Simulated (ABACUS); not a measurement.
**Electronic-structure run of GaP (part 2 of 2)**

Continued. System: GaP (P6₃mc, 4 atoms in the cell). Method: Kohn-Sham DFT of a periodic cell, AM05, PseudoDojo NC SR 0.5 PBE stringent, no spin polarisation (ABACUS 3.10.1); cutoff 1551.05 eV, 6×6×3 k-mesh, fermi-dirac of 0.05 eV. The structure derives from a Materials Project entry.

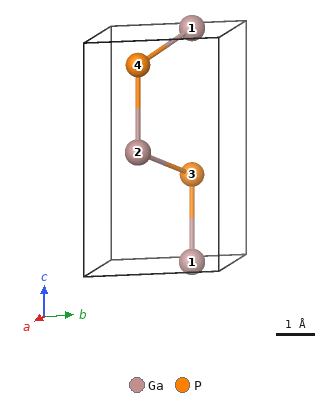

**Figure 1.** The structure (ball-and-stick view of the cell of the calculation, seen slightly off an axis; atoms are numbered from 1 in the order of the input).

### Log, continued
```
 Density error is 4.70281136524e-05
                          Error Threshold = 3.42647669478e-06
----------------------------------------------------------
     Energy           Rydberg                 eV
----------------------------------------------------------
 E_KohnSham     -1019.4762176938     -13870.6855361241
 E_Harris       -1019.3920641146     -13869.5405679393
 E_Fermi        0.6565063437         8.9322270469
----------------------------------------------------------

 PW ALGORITHM --------------- ION=   1  ELEC=   5--------------------------------

 Density error is 6.02894902079e-06
                          Error Threshold = 9.04386801009e-08
----------------------------------------------------------
     Energy           Rydberg                 eV
----------------------------------------------------------
 E_KohnSham     -1019.4762424450     -13870.6858728820
 E_Harris       -1019.4582483606     -13870.4410508032
 E_Fermi        0.6572919641         8.9429159608
----------------------------------------------------------

 PW ALGORITHM --------------- ION=   1  ELEC=   6--------------------------------

 Density error is 8.19944947035e-08
                          Error Threshold = 1.15941327323e-08
----------------------------------------------------------
     Energy           Rydberg                 eV
----------------------------------------------------------
 E_KohnSham     -1019.4762456906     -13870.6859170401
 E_Harris       -1019.4783863868     -13870.7150427061
 E_Fermi        0.6576329284         8.9475550184
----------------------------------------------------------

 PW ALGORITHM --------------- ION=   1  ELEC=   7--------------------------------

 Density error is 8.18659581431e-09
                          Error Threshold = 1.57681720584e-10
----------------------------------------------------------
     Energy           Rydberg                 eV
----------------------------------------------------------
 E_KohnSham     -1019.4762457620     -13870.6859180111
 E_KS(sigma->0) -1019.4762457575     -13870.6859179500
 E_Harris       -1019.4752505579     -13870.6723775653
 E_band         -120.9787324733      -1646.0000984548
 E_one_elec     -927.0006583082      -12612.4910027421
 E_Hartree      464.6894102019       6322.4237790057
 E_xc           -109.8756851543      -1494.9353897530
 E_Ewald        -447.2893124924      -6085.6833043996
 E_entropy(-TS) -0.0000000090        -0.0000001221
 E_descf        0.0000000000         0.0000000000
 E_exx          0.0000000000         0.0000000000
 E_Fermi        0.6576459488         8.9477321696
----------------------------------------------------------

 charge density convergence is achieved
 final etot is -13870.685918 eV
 EFERMI = 8.9477321696 eV

 STATE ENERGY(eV) AND OCCUPATIONS    NSPIN == 1
 1/4 kpoint (Cartesian) = 0.0000 0.0000 0.0000 (11285 pws)
       1       -135.121      0.0185185
       2       -135.121      0.0185185
       3       -85.8328      0.0185185
       4       -85.8328      0.0185185
       5       -85.8317      0.0185185
       6       -85.8317      0.0185185
       7       -85.8317      0.0185185
       8       -85.8317      0.0185185
       9       -6.34841      0.0185185
      10       -6.26089      0.0185185
      11       -6.25606      0.0185185
      12       -6.25606      0.0185185
      13       -6.24135      0.0185185
      14       -6.24135      0.0185185
      15       -6.17110      0.0185185
      16       -6.17110      0.0185185
      17       -6.14997      0.0185185
      18       -6.14997      0.0185185
      19       -4.34854      0.0185185
      20       -2.27165      0.0185185
      21        1.48249      0.0185185
      22        7.03515      0.0185185
      23        7.03515      0.0185185
      24        8.11232      0.0185185
      25        8.29799      0.0185185
      26        8.29799      0.0185185
      27        9.57562    6.51441e-08
      28        10.0581    4.20041e-12
      29        11.8659    8.33538e-28
      30        11.8659    8.33538e-28
      31        12.2416    4.54482e-31
      32        13.7388    4.49972e-44
      33        13.7388    4.49972e-44
      34        16.1388    6.40576e-65
      35        16.1388    6.40576e-65
      36        16.6229    4.00131e-69
      37        17.6704    3.18704e-78
      38        18.2218    5.17509e-83

 2/4 kpoint (Cartesian) = -0.043383 0.025047 0.0000 (11247 pws)
       1       -135.121       0.111111
       2       -135.121       0.111111
       3       -85.8328       0.111111
       4       -85.8328       0.111111
       5       -85.8317       0.111111
       6       -85.8317       0.111111
       7       -85.8317       0.111111
       8       -85.8317       0.111111
       9       -6.35624       0.111111
      10       -6.28297       0.111111
      11       -6.25262       0.111111
      12       -6.24790       0.111111
      13       -6.23108       0.111111
      14       -6.23055       0.111111
      15       -6.17529       0.111111
      16       -6.16992       0.111111
      17       -6.15645       0.111111
      18       -6.14749       0.111111
      19       -4.02567       0.111111
      20       -2.01304       0.111111
      21        1.64142       0.111111
      22        5.26224       0.111111
      23        6.36474       0.111111
      24        6.52387       0.111111
      25        7.72223       0.111111
      26        7.93737       0.111111
      27        10.4568    8.66873e-15
      28        11.0595    5.05331e-20
      29        12.2043    5.75282e-30
      30        12.4685    2.91439e-32
      31        12.6657    5.65219e-34
      32        14.1509    7.10203e-47
      33        14.7283    6.85652e-52
      34        14.7814    2.37069e-52
      35        15.8798    6.82697e-62
      36        16.3510    5.51652e-66
      37        18.3116    5.15770e-83
      38        19.0059        0.00000

 3/4 kpoint (Cartesian) = -0.086767 0.050095 0.0000 (11208 pws)
       1       -135.121       0.111111
       2       -135.121       0.111111
       3       -85.8328       0.111111
       4       -85.8328       0.111111
       5       -85.8318       0.111111
       6       -85.8318       0.111111
       7       -85.8317       0.111111
       8       -85.8317       0.111111
       9       -6.37304       0.111111
      10       -6.32934       0.111111
      11       -6.23954       0.111111
      12       -6.23630       0.111111
      13       -6.21054       0.111111
      14       -6.20920       0.111111
      15       -6.18371       0.111111
      16       -6.16750       0.111111
      17       -6.16136       0.111111
      18       -6.14185       0.111111
      19       -3.14795       0.111111
      20       -1.42826       0.111111
      21        1.60318       0.111111
      22        3.77124       0.111111
      23        4.02008       0.111111
      24        5.79928       0.111111
      25        6.62548       0.111111
      26        7.32717       0.111111
      27        9.98812    1.02106e-10
      28        11.2539    1.03435e-21
      29        12.3305    4.61067e-31
      30        12.9114    4.14945e-36
      31        13.2083    1.09335e-38
      32        15.3268    4.34054e-57
      33        15.7858    4.47819e-61
      34        16.8373    3.29756e-70
      35        17.0211    8.34413e-72
      36        17.2056    2.08515e-73
      37        17.7246    6.46450e-78
      38        19.3777        0.00000

 4/4 kpoint (Cartesian) = 0.13015 0.22543 0.0000 (11186 pws)
       1       -135.121      0.0555556
       2       -135.121      0.0555556
       3       -85.8328      0.0555556
       4       -85.8328      0.0555556
       5       -85.8318      0.0555556
       6       -85.8318      0.0555556
       7       -85.8317      0.0555556
       8       -85.8317      0.0555556
       9       -6.38086      0.0555556
      10       -6.35108      0.0555556
      11       -6.23412      0.0555556
      12       -6.23312      0.0555556
      13       -6.20165      0.0555556
      14       -6.19782      0.0555556
      15       -6.18885      0.0555556
      16       -6.17150      0.0555556
      17       -6.15389      0.0555556
      18       -6.13820      0.0555556
      19       -2.33349      0.0555556
      20       -1.34290      0.0555556
      21        1.39850      0.0555556
      22        2.56283      0.0555556
      23        4.04525      0.0555556
      24        5.51217      0.0555556
      25        5.78842      0.0555556
      26        7.06975      0.0555556
      27        9.75274    5.65576e-09
      28        11.0950    1.24124e-20
      29        12.0659    4.57913e-29
      30        12.8588    5.93318e-36
      31        14.0737    1.66516e-46
      32        14.6358    2.17988e-51
      33        16.3280    4.37383e-66
      34        17.7974    7.54872e-79
      35        18.6992    1.10750e-86
      36        19.4937        0.00000
      37        19.6949        0.00000
      38        19.8681        0.00000

------------------------------------------------------------------------------------------
 TOTAL-FORCE (eV/Angstrom)
------------------------------------------------------------------------------------------
                       Ga1         0.0000000000         0.0000000000        -0.0037218332
                       Ga2         0.0000000000         0.0000000000        -0.0037218332
                        P1         0.0000000000         0.0000000000         0.0037218332
                        P2         0.0000000000         0.0000000000         0.0037218332
------------------------------------------------------------------------------------------

----------------------------------------------------------------
 TOTAL-STRESS (KBAR)
----------------------------------------------------------------
        -2.7706404282        -0.0000000000         0.0000000000
         0.0000000000        -2.7706404281         0.0000000000
         0.0000000000        -0.0000000000        -4.1713818393
----------------------------------------------------------------
 TOTAL-PRESSURE: -3.237554 KBAR

 --------------------------------------------
 !FINAL_ETOT_IS -13870.6859180110968737 eV
 --------------------------------------------
```

### Standard output
```
ABACUS v3.10.1

               Atomic-orbital Based Ab-initio Computation at UStc

 dft_functional readin is: GGA_X_AM05+GGA_C_AM05
 dft_functional in pseudopot file is: PBE
 Please make sure this is what you need
 dft_functional readin is: GGA_X_AM05+GGA_C_AM05
 dft_functional in pseudopot file is: PBE
 Please make sure this is what you need

%%%%%%%%%%%%%%%%%%%%%%%%%%%%%%%%%%%%%%%%%%%%%%%%%%%%%%%%%%%%%%%%%%%%%%%%%%%%%%%%%%%%%%%%%%%%%%%%%%%%%%%%%
 Warning: the number of valence electrons in pseudopotential > 3 for Ga: [Ar] 3d10 4s2 4p1
 Pseudopotentials with additional electrons can yield (more) accurate outcomes, but may be less efficient.
 If you're confident that your chosen pseudopotential is appropriate, you can safely ignore this warning.
%%%%%%%%%%%%%%%%%%%%%%%%%%%%%%%%%%%%%%%%%%%%%%%%%%%%%%%%%%%%%%%%%%%%%%%%%%%%%%%%%%%%%%%%%%%%%%%%%%%%%%%%%

 UNIFORM GRID DIM        : 50 * 50 * 81
 UNIFORM GRID DIM(BIG)   : 50 * 50 * 81
func,idGGA_X_AM05 120
func,idGGA_C_AM05 135
 ---------------------------------------------------------
 Self-consistent calculations for electrons
 ---------------------------------------------------------
 SPIN    KPOINTS         PROCESSORS  THREADS
 1       14              4           4
 ---------------------------------------------------------
 Use plane wave basis
 ---------------------------------------------------------
 ELEMENT NATOM       XC
 Ga      2
 P       2
 ---------------------------------------------------------
 Initial plane wave basis and FFT box
 ---------------------------------------------------------
 -------------------------------------------
 SELF-CONSISTENT :
 -------------------------------------------
 START CHARGE      : atomic
 ITER       ETOT/eV          EDIFF/eV         DRHO
 DA1     -1.38701959e+04   0.00000000e+00   1.5246e-01
 DA2     -1.38706058e+04  -4.09880511e-01   2.4995e-02
 DA3     -1.38706820e+04  -7.62068167e-02   1.7818e-03
 DA4     -1.38706855e+04  -3.57720647e-03   4.7028e-05
 DA5     -1.38706859e+04  -3.36757927e-04   6.0289e-06
 DA6     -1.38706859e+04  -4.41581066e-05   8.1994e-08
 DA7     -1.38706859e+04  -9.70976549e-07   8.1866e-09
----------------------------------------------------------------
 TOTAL-STRESS (KBAR)
----------------------------------------------------------------
        -2.7706404282        -0.0000000000         0.0000000000
         0.0000000000        -2.7706404281         0.0000000000
         0.0000000000        -0.0000000000        -4.1713818393
----------------------------------------------------------------
 TOTAL-PRESSURE: -3.237554 KBAR
```

This output came from the following input.

### Input
```
INPUT_PARAMETERS
suffix              GaP
calculation         scf
basis_type          pw
pseudo_dir          ./
symmetry            1
dft_functional      GGA_X_AM05+GGA_C_AM05
ecutwfc             114
pseudo_rcut         10
nspin               1
nbands              38
ks_solver           dav
smearing_method     fd
smearing_sigma      0.00367493
scf_thr             1e-08
scf_nmax            100
mixing_type         broyden
mixing_beta         0.7
cal_force           1
cal_stress          1
out_chg             1
kpar                4
```

### File STRU
```
ATOMIC_SPECIES
Ga 69.7230 Ga.upf
P 30.9738 P.upf

LATTICE_CONSTANT
1.8897261246

LATTICE_VECTORS
3.8417188846 0.0000000000 0.0000000000
-1.9208594423 3.3270261483 0.0000000000
0.0000000000 0.0000000000 6.3329327300

ATOMIC_POSITIONS
Cartesian

Ga
0.0
2
-0.0000000002 2.2180174323 0.0003450815 1 1 1
1.9208594425 1.1090087160 3.1668114465 1 1 1

P
0.0
2
-0.0000000002 2.2180174323 2.3681717595 1 1 1
1.9208594425 1.1090087160 5.5346381245 1 1 1
```

### File KPT
```
K_POINTS
0
Gamma
6 6 3 0 0 0
```

Command:
```bash
OMP_NUM_THREADS=1 mpirun -np 4 abacus > log
```

### Key numbers

| quantity | value |
| --- | --- |
| outcome | converged |
| space group (tolerance 0.01 Å) | P6₃mc (186) |
| electrons treated | 52 |
| free energy | −13870.6859 eV |
| Fermi energy of the self-consistent step | 8.948 eV |
| gap on the k-point mesh | 1.28 eV |
| pressure | −0.32 GPa |
| largest force (length of the vector) | 0.004 eV/Å |
| hardware | 4 threads of Intel Xeon @ 2.90GHz (Ice Lake), 16 GiB of memory available, shared host |
